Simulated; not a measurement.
Take the following structure.

```cif
data_structure
_symmetry_space_group_name_H-M 'P 1'
_symmetry_Int_Tables_number 1
_cell_length_a 3.5866
_cell_length_b 3.5866
_cell_length_c 3.5866
_cell_angle_alpha 90.000
_cell_angle_beta 90.000
_cell_angle_gamma 90.000
_cell_volume 46.14
loop_
_atom_site_label
_atom_site_type_symbol
_atom_site_fract_x
_atom_site_fract_y
_atom_site_fract_z
_atom_site_occupancy
Y1 Y 0.50000 0.50000 0.50000 1
Au1 Au 0.00000 0.00000 0.00000 1
```

Interpret the file: composition, symmetry and coordination.

Answer. The material is YAu. The atoms follow space group Pm-3m (No. 221); the Bravais lattice is primitive cubic. Among the common structure types it is caesium chloride (CsCl, B2) type. It has 2 atoms to the cell (1 Y, 1 Au). The coordination shell of Y holds eight Au in a cubic arrangement at 3.11 Å. The neighbours of Au are eight Y in a cubic arrangement at 3.11 Å. The bonds build a three-dimensional framework.

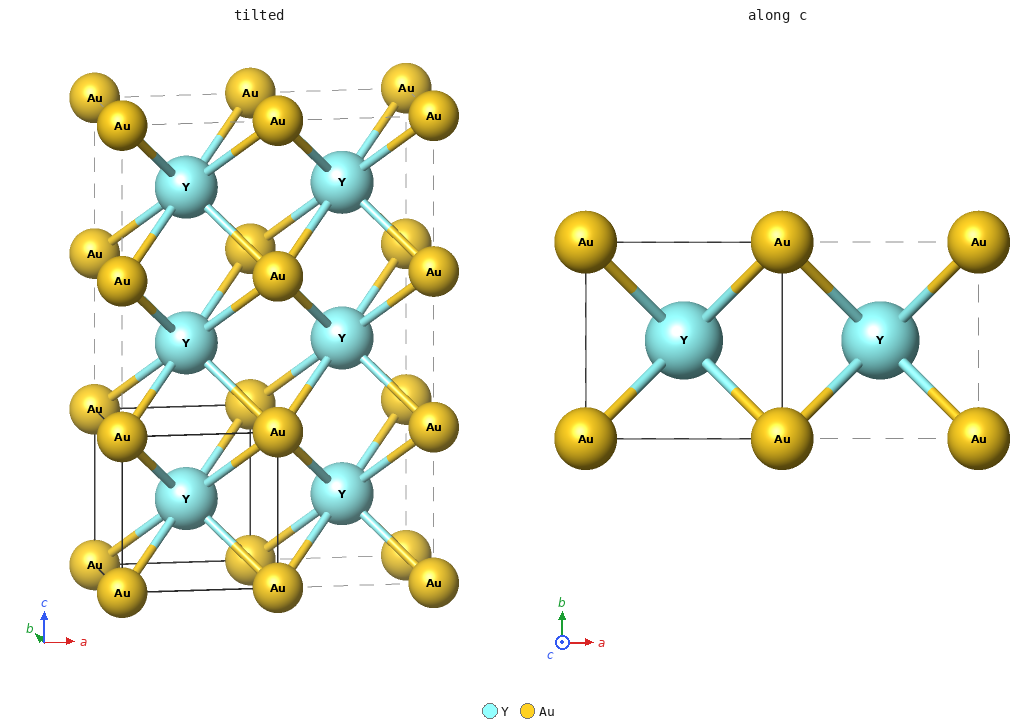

A ball-and-stick rendering, viewed slightly off an axis and along the c axis. The structure is repeated 2×1×3 times; solid lines mark one conventional unit cell.

Provenance: a structure listed in the Materials Project. Earlier steps of the study may have refined or changed the cell and positions. A calculation with the program used it as input.

Timing: the run behind this (2 atoms in its input) needed 36 s of wall time on one thread (processor not recorded). The program was a development build.
